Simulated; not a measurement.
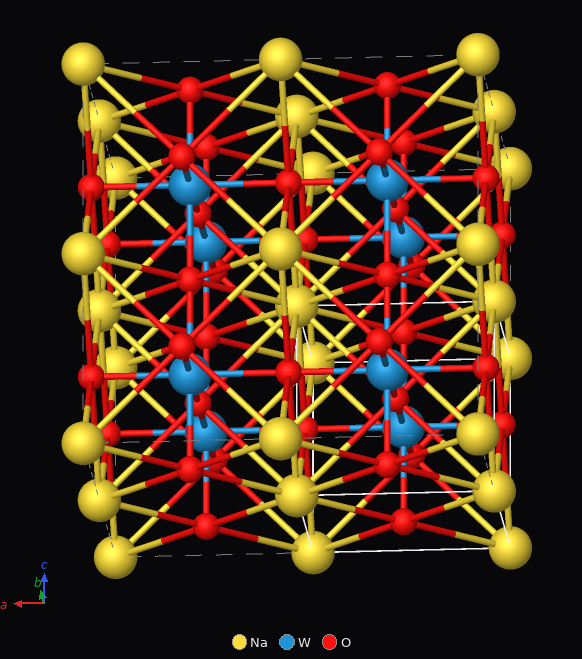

Ball-and-stick model, viewed from a general direction. The structure is repeated 2×2×2 times; solid lines mark one conventional unit cell.

State composition, symmetry and coordination.

The formula is NaWO₃. It belongs to space group Pm-3m (No. 221) and has a primitive cubic lattice. Among the common structure types it is cubic perovskite. With Z = 1, the cell contains 1 Na, 1 W, 3 O. The neighbours of Na are twelve O in a cuboctahedral arrangement. The W atoms are each bonded to six O in an octahedral arrangement. The coordination shell of O holds four Na and two W in a distorted octahedral arrangement. The bonds build a three-dimensional framework.

The initial geometry was a structure as deposited in the Crystallography Open Database. Earlier steps of the study may have refined or changed the cell and positions. A calculation with the program used it as input.

Timing: the PBEsol single point behind this (5 atoms in its input) took 59 s on one thread of Arm Neoverse V2, with a peak memory of 0.39 GiB. The host was shared with other jobs. The program was a development build.
